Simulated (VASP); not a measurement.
**Energy of Ti3Al along an even scaling of the cell**

System: Ti3Al (P-6m2, 4 atoms in the cell).
Method: Kohn-Sham DFT of a periodic cell, PBEsol, VASP PAW PBE potentials, recommended, no spin polarisation (VASP 6.6.1).

The 7 runs differ only in the geometry, by an even scaling of the cell at fixed fractional positions. The structure derives from a Materials Project entry.

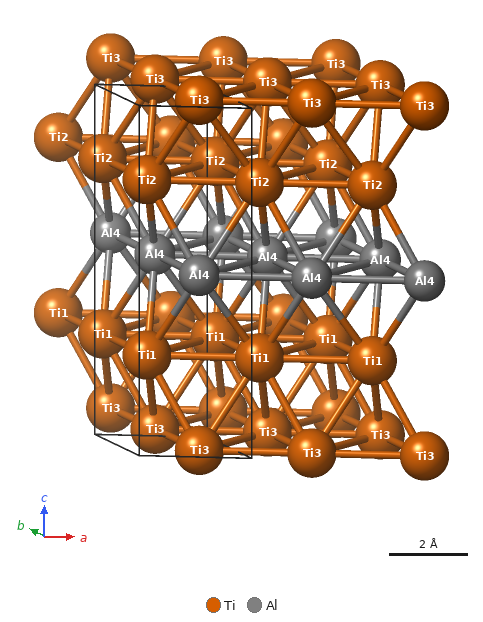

Figure 1. The structure of run 4 (ball-and-stick view of the cell of the calculation, repeated 3 × 3 × 1, seen slightly off an axis; atoms are numbered from 1 in the order of the input). An atom can appear more than once, as a periodic image.

### INCAR of run 4
```
PREC = Accurate ; ENCUT = 520
EDIFF = 1E-7 ; ISMEAR = -1
SIGMA = 0.05 ; LREAL = F
LASPH = T ; NELM = 60
ALGO = Normal ; ISIF = 2
LWAVE = F ; LCHARG = F
GGA = PS ; NBANDS = 28
```

### KPOINTS of run 4
```
regular mesh
0
Gamma
  10 10 3
```

### POSCAR of run 4
```
Ti3Al
1.0
    2.9275422229      0.0000000000      0.0000000000
   -1.4637711114      2.5353259357      0.0000000000
    0.0000000000      0.0000000000      9.2263620000
Ti Al
3 1
Direct
    0.3333333333      0.6666666667      0.2494060000
    0.3333333333      0.6666666667      0.7505940000
    0.6666666667      0.3333333333      0.0000000000
    0.6666666667      0.3333333333      0.5000000000
```

Command:
```bash
cat potpaw_PBE.64/Ti_sv/POTCAR potpaw_PBE.64/Al/POTCAR > POTCAR
mpirun -np 1 vasp_std > vasp.out
```

Run 6 differs from it as follows:
```diff
-    2.9275422229      0.0000000000      0.0000000000
-   -1.4637711114      2.5353259357      0.0000000000
-    0.0000000000      0.0000000000      9.2263620000
+    2.9660669332      0.0000000000      0.0000000000
+   -1.4830334666      2.5686893135      0.0000000000
+    0.0000000000      0.0000000000      9.3477754233
```

### Results, with one run withheld

| run | volume per atom (Å³) | free energy per atom, from the lowest run given (meV) | pressure (GPa) |
| --- | --- | --- | --- |
| 1 | 16.093 | 4.99 | 3.61 |
| 2 | 16.435 | 0.00 | 0.99 |
| 3 | 16.778 | 0.36 | −1.39 |
| 4 | 17.120 | 5.57 | −3.55 |
| 5 | 17.463 | 15.19 | −5.51 |
| 6 | 17.805 | ? | ? |
| 7 | 18.147 | 46.03 | −8.91 |

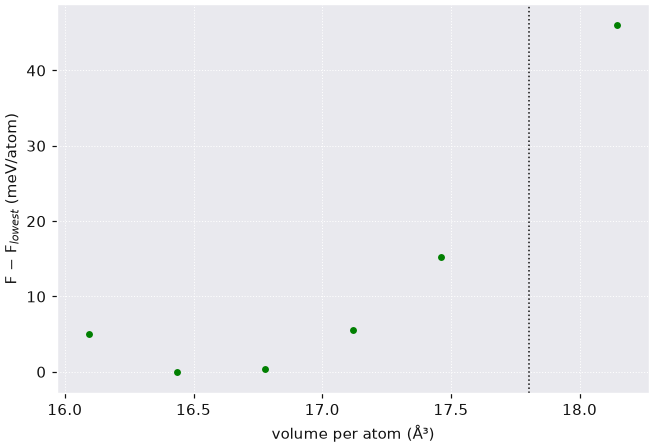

Figure 2. Free energy per atom of the runs given; the dotted line marks run 6.

Fit the runs given and predict run 6.

A cubic polynomial in V^(−2/3) (the Birch–Murnaghan form), fitted to the 6 runs given, misses them by at most 0.01 meV per atom. With x = V^(−2/3) − 0.15135 Å⁻², it reads F = 2.9348 − 2797.2 x + 5.7588e+05 x² − 5.8261e+05 x³ (meV per atom). At run 6 it gives 28.80 meV per atom, and the run itself gives 28.80. The slope of the fit gives a pressure −dF/dV of −7.25 GPa there, and the run prints −7.29 GPa. The fit has its minimum at 16.581 Å³ per atom, where V d²F/dV² gives 116 GPa. Cell shape and fractional positions are held, so this is the stiffness under even scaling; the relaxed bulk modulus wasn't computed.

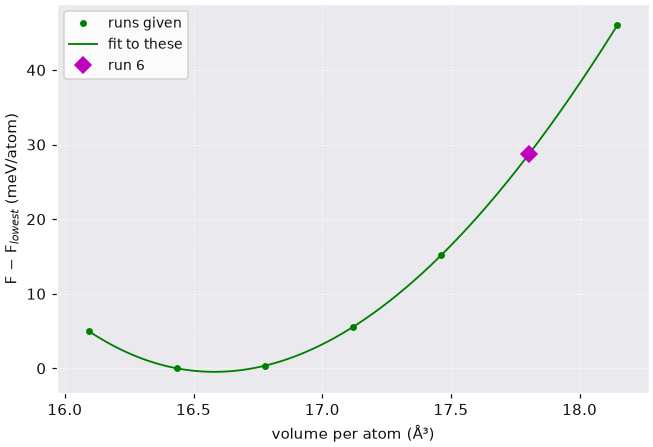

Figure 3. The fit and the withheld run.

### OSZICAR and lines of OUTCAR (run 6)
```
N       E                     dE             d eps       ncg     rms          rms(c)
DAV:   1     0.460952608327E+03    0.46095E+03   -0.19496E+04  1568   0.160E+03
DAV:   2     0.230872731379E+02   -0.43787E+03   -0.42961E+03  1584   0.491E+02
DAV:   3    -0.281555753472E+02   -0.51243E+02   -0.50188E+02  2772   0.141E+02
DAV:   4    -0.334904718271E+02   -0.53349E+01   -0.53010E+01  2224   0.409E+01
DAV:   5    -0.337755732850E+02   -0.28510E+00   -0.28495E+00  2392   0.843E+00    0.152E+01
DAV:   6    -0.297864841669E+02    0.39891E+01   -0.21770E+01  2176   0.370E+01    0.423E+00
DAV:   7    -0.298497646483E+02   -0.63280E-01   -0.54462E+00  2596   0.155E+01    0.561E+00
DAV:   8    -0.295655720750E+02    0.28419E+00   -0.38228E+00  2332   0.854E+00    0.263E+00
DAV:   9    -0.295145107747E+02    0.51061E-01   -0.29004E-01  2384   0.333E+00    0.142E+00
DAV:  10    -0.295207084062E+02   -0.61976E-02   -0.92879E-02  2060   0.230E+00    0.352E-01
DAV:  11    -0.295206255526E+02    0.82854E-04   -0.24154E-02  2352   0.135E+00    0.175E-01
DAV:  12    -0.295209008604E+02   -0.27531E-03   -0.13295E-03  2124   0.401E-01    0.569E-02
DAV:  13    -0.295208950415E+02    0.58189E-05   -0.34876E-04  2444   0.155E-01    0.382E-02
DAV:  14    -0.295208991574E+02   -0.41159E-05   -0.56122E-05  2228   0.539E-02    0.954E-03
DAV:  15    -0.295208980269E+02    0.11305E-05   -0.67285E-06  2360   0.271E-02    0.671E-03
DAV:  16    -0.295208984485E+02   -0.42159E-06   -0.71010E-07  1844   0.645E-03    0.164E-03
DAV:  17    -0.295208985180E+02   -0.69517E-07   -0.12001E-07  1152   0.288E-03
   1 F= -.29520899E+02 E0= -.29505838E+02  d E =-.301218E-01
[... from OUTCAR:]
  free energy    TOTEN  =       -29.52089852 eV
  energy without entropy =      -29.49077671  energy(sigma->0) =      -29.50583761
 E-fermi :   7.4976     XC(G=0): -11.1369     alpha+bet :-15.2794
  free  energy   TOTEN  =       -29.5208985180 eV
  energy  without entropy=      -29.4907767054  energy(sigma->0) =      -29.50583761
```

Wall time of the runs with 4 atoms in the input: PBEsol single point, 33 s; PBEsol equation of state (6 runs), 32 to 43 s each. They ran on one MPI rank of Intel Xeon 6975P-C (Granite Rapids). Each time covers all that its run computed. The hosts were shared with other jobs, which can slow a run.
